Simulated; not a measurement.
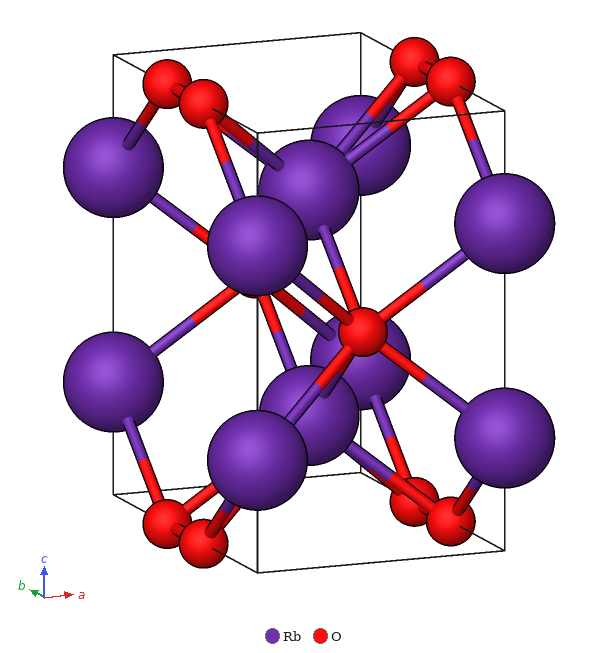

Crystal structure, ball-and-stick style, seen slightly off an axis. The parallelepiped is the conventional unit cell.

Lattice parameters: a = 4.180 Å, b = 5.988 Å, c = 7.064 Å, α = 90.00°, β = 90.00°, γ = 90.00°.

The composition is RbO.

Q: What are the crystal system and the lattice centring?

A: Body-centred orthorhombic.

Q: State the space group and its number.

A: Immm (No. 71), with Rb on 4i and O on 4g.

The structure was taken from a structure listed in the Materials Project. Earlier steps of the study may have refined or changed the cell and positions. A calculation with the program used it as input.

The PBE single point behind this (4 atoms in its input) took 3.1 s on 4 threads of Arm Neoverse V1, with a peak memory of 0.45 GiB. The host was shared with other jobs. The program was a development build.
